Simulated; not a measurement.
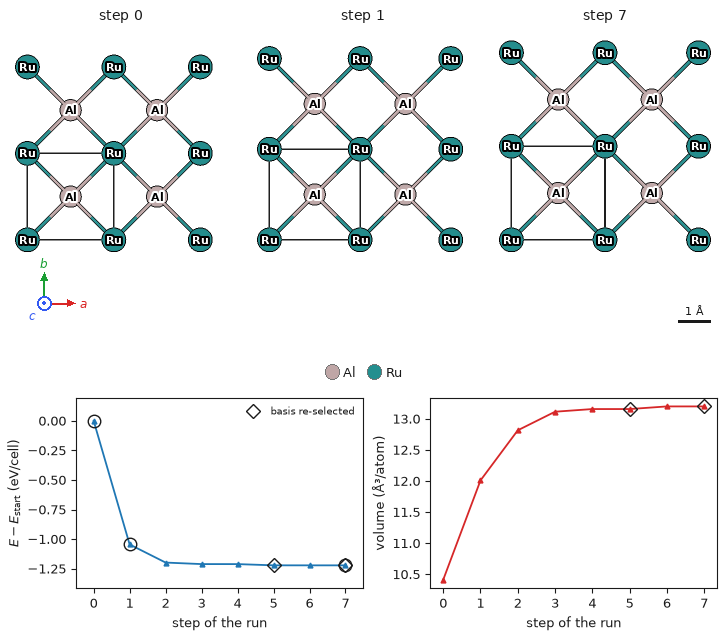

Frames of a relaxation of a crystal of AlRu (a generated structure, set up in Pm-3m) (coarse preliminary run), marked on the history of the run. Style: ball-and-stick. Shown: the cell of the calculation, repeated 2 × 2 × 1 with one cell outlined, along the c axis.

Case: V → Al on all its sites, cell and atoms relaxed.

Level of theory: DFT PBEsol, scalar-relativistic, plane waves, PAW.

Input file:
```yaml
crystal:
  lattice:
    - [2.7511891857, 0.0, 0.0]
    - [0.0, 2.7511891857, 0.0]
    - [0.0, 0.0, 2.7511891857]
  atoms:
    - { symbol: Al, position: [0.5, 0.5, 0.5] }
    - { symbol: Ru, position: [0.0, 0.0, 0.0] }
basis:
  ecutwfc: 420
kpoints:
  mp_grid: { grid: [8, 8, 8] }
hamiltonian:
  xc: pbesol
scf:
  occupations: { method: gaussian, width: 0.1 }
output:
  forces: true
  stress: true
  eigenvalues: true
relax:
  adjacent_minimum: "off"
  f_tol: 0.05
  max_steps: 60
  cell: { stress_tol: 0.5 }
```

Run as
```bash
dft run input.yaml --threads 1 --pin off --max-ram 2560MiB --backend cpu --events-out ev --progress --plain --runs-dir out
```

### What happens along the run?

Over 5 accepted moves (7 points after the start) the energy falls by 1.221 eV per cell of the calculation. All forces vanish by symmetry, so only the cell relaxes. Pressure: 86.48 GPa at the start and 0.04 GPa at the end. At 2 points the geometry stayed and the basis and grid were re-selected for the new cell (energy shift of 10.3 meV per cell of the calculation at most each time). No atom moves by more than 0.005 Å relative to the cell. Cell: a = b = c 2.751 → 2.978 Å (+8.2 %). Volume +26.8 %. Some distances before and after: Ru2–Ru2 2.751 → 2.978 Å, Al1–Ru2 2.383 → 2.579 Å. The space group stays Pm-3m (No. 221). Energy changes below include the shifts from bases selected anew. From step 0 to 1: volume +15.3 %, energy −1.045 eV per cell of the calculation. From step 1 to 7: volume +9.9 %, energy −0.177 eV per cell of the calculation.

Timing: the PBEsol cell relaxation behind this (2 atoms in its input) took 5.1 s (wall time) on one thread of Intel Xeon Platinum 8488C (Sapphire Rapids), with a peak memory of 0.35 GiB. The host was shared, and the program was a development build.
